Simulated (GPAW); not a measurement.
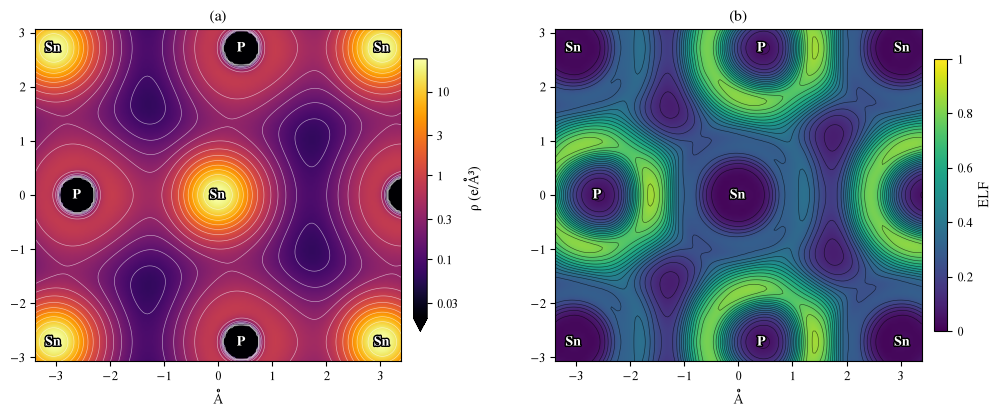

*SnP. (a) valence pseudo-density; (b) ELF on the (11̄0) plane of the conventional cell.*

Space group I4mm; a structure from a database of computed crystals, not necessarily the ambient phase.

The calculation used GPAW 26.7.0, Kohn-Sham DFT of a periodic cell, PBE, GPAW PAW data sets (gpaw-data 1.2.1).

In a PAW calculation such maps are meaningful between the atoms, not at the nuclei.

Describe what can be read from this map.

Answer. The section cuts through Sn and P sites. Sn–P (2.61 Å): ρ is about 0.44 e/Å³ halfway; the ELF peaks at about 0.85 in the valence shell of P, 1.0 Å from its nucleus, and is about 0.65 at the midpoint. Sn–P (2.75 Å): the density is about 0.34 e/Å³ at the midpoint; the ELF peaks at about 0.80 in the valence shell of P, 1.0 Å from its nucleus, and is about 0.55 at the midpoint. Between the atoms the lowest density in this plane is 0.07 e/Å³.

The GPAW run behind this (4 atoms in its input) took 8.2 s on one thread of AMD EPYC 9R45 (Zen 5). The host was shared with other jobs.
